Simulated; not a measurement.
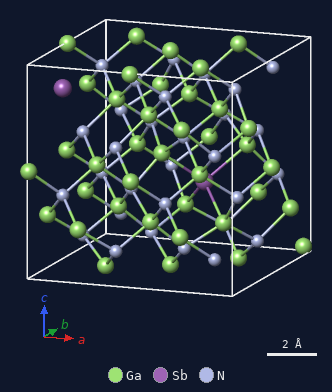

This is the input geometry for a relaxation of a defect cell of composition Ga$_{16}$SbN$_{15}$ (cell charge −1). Style: ball-and-stick. Shown: the conventional cell (2 times the calculation's cell), slightly off an axis. Lengths and directions refer to the drawn axes.

Case: Sb on a N site (c), charge -1, atoms relaxed at the host's cell.

Computed with DFT PBE, scalar-relativistic, plane waves, PAW.

Input
```yaml
crystal:
  lattice:
    - [4.5484769843, 4.5484769843, -4.5484769843]
    - [-4.5484769843, -4.5484769843, -4.5484769843]
    - [-4.5484769843, 4.5484769843, 4.5484769843]
  atoms:
    - { symbol: Ga, position: [0.25, 0.0, 0.6982446509], spin: 0.2 }
    - { symbol: Ga, position: [0.4902291607, 0.7464031865, 0.7464031865] }
    - { symbol: Ga, position: [0.7561740258, 0.5061740258, 0.7597708393] }
    - { symbol: Ga, position: [0.7438259742, 0.0, 0.2535968135] }
    - { symbol: Ga, position: [-0.0517553491, 1.0, 0.0], spin: 0.2 }
    - { symbol: Ga, position: [0.25, 0.6982446509, 0.0], spin: 0.2 }
    - { symbol: Ga, position: [0.5035968135, 0.4938259742, 0.0] }
    - { symbol: Ga, position: [0.7438259742, 0.2535968135, 0.0] }
    - { symbol: Ga, position: [-0.0035968135, 0.2402291607, 0.7464031865] }
    - { symbol: Ga, position: [0.5035968135, 0.0, 0.4938259742] }
    - { symbol: Ga, position: [0.7561740258, 0.7597708393, 0.5061740258] }
    - { symbol: Ga, position: [-0.0035968135, 0.7464031865, 0.2402291607] }
    - { symbol: Ga, position: [0.25, 0.4938259742, 0.2535968135] }
    - { symbol: Ga, position: [0.5517553491, 0.3017553491, 0.3017553491], spin: 0.2 }
    - { symbol: Ga, position: [0.0097708393, 0.5061740258, 0.5061740258] }
    - { symbol: Ga, position: [0.25, 0.2535968135, 0.4938259742] }
    - { symbol: Sb, position: [0.25, 0.0, 0.0], spin: 0.2 }
    - { symbol: "N", position: [0.5081790645, 0.7411429055, 0.0] }
    - { symbol: "N", position: [0.75, 0.5, 0.0] }
    - { symbol: "N", position: [0.75, 0.0, 0.5] }
    - { symbol: "N", position: [-0.0088570945, 0.0, 0.2581790645] }
    - { symbol: "N", position: [0.25, 0.7411429055, 0.2581790645] }
    - { symbol: "N", position: [0.5088570945, 0.5170361589, 0.2588570945] }
    - { symbol: "N", position: [0.7670361589, 0.2588570945, 0.2588570945] }
    - { symbol: "N", position: [-0.0088570945, 0.2581790645, 0.0] }
    - { symbol: "N", position: [0.5081790645, 0.0, 0.7411429055] }
    - { symbol: "N", position: [0.7329638411, 0.7418209355, 0.7418209355] }
    - { symbol: "N", position: [-0.0081790645, 0.7418209355, 0.4829638411] }
    - { symbol: "N", position: [0.25, 0.5, 0.5] }
    - { symbol: "N", position: [0.5088570945, 0.2588570945, 0.5170361589] }
    - { symbol: "N", position: [-0.0081790645, 0.4829638411, 0.7418209355] }
    - { symbol: "N", position: [0.25, 0.2581790645, 0.7411429055] }
  host:
    lattice:
      - [0.0, 2.2742384922, 2.2742384922]
      - [2.2742384922, 0.0, 2.2742384922]
      - [2.2742384922, 2.2742384922, 0.0]
    atoms:
      - { symbol: Ga, position: [0.0, 0.0, 0.0] }
      - { symbol: "N", position: [0.75, 0.75, 0.75] }
total_charge: -1
basis:
  ecutwfc: 420
  xc_grid: 2
kpoints:
  mp_grid: { grid: [2, 2, 2], shift: [0.5, 0.5, 0.5] }
hamiltonian:
  xc: pbe
scf:
  occupations: { method: gaussian, width: 0.01 }
output:
  forces: true
  stress: false
  eigenvalues: true
  populations: true
  charged_corrections:
    defect_position: [0.25, 0.0, 0.0]
    epsilon: [[10.9988, 0.0, 0.0], [0.0, 10.9988, 0.0], [0.0, 0.0, 10.9988]]
  write_density: true
  write_potential: true
  elf: true
  volumetric_format: npy
magnetization:
  spin_polarized: true
relax:
  adjacent_minimum: "off"
  f_tol: 0.025
  max_steps: 45
```

Command:
```bash
dft run input.yaml --threads 4 --pin off --max-ram 6144MiB --backend cpu --events-out ev --progress --plain --runs-dir out
```

Predict the outcome.

Answer. After 3 geometry steps the energy has fallen by 97.9 meV per cell of the calculation. The largest force component goes from 0.42 to 0.023 eV/Å. The largest moves, 0.033 Å, are those of Ga1, Ga5, Ga6 and Ga14. Ga5 goes along [−1 −1 1]. By element the largest moves are Ga 0.033 Å, N 0.009 Å. Sb stays in place. The cell doesn't change. Near-neighbour distances that change, for instance: Ga14–Sb17 2.377 → 2.410 Å, Ga10–N20 1.926 → 1.941 Å, Ga10–N22 1.971 → 1.961 Å. The run took 77 s on 4 threads of Arm Neoverse V1, with other jobs on the host, peak memory 1.6 GiB.

Limits of the set-up: the k-point mesh is coarse for a cell with partly filled bands; the periodic images lie only 7.9 Å apart, so the values are limited by the cell's size; the cell is charged, on a uniform background, and energies carry no finite-size correction.
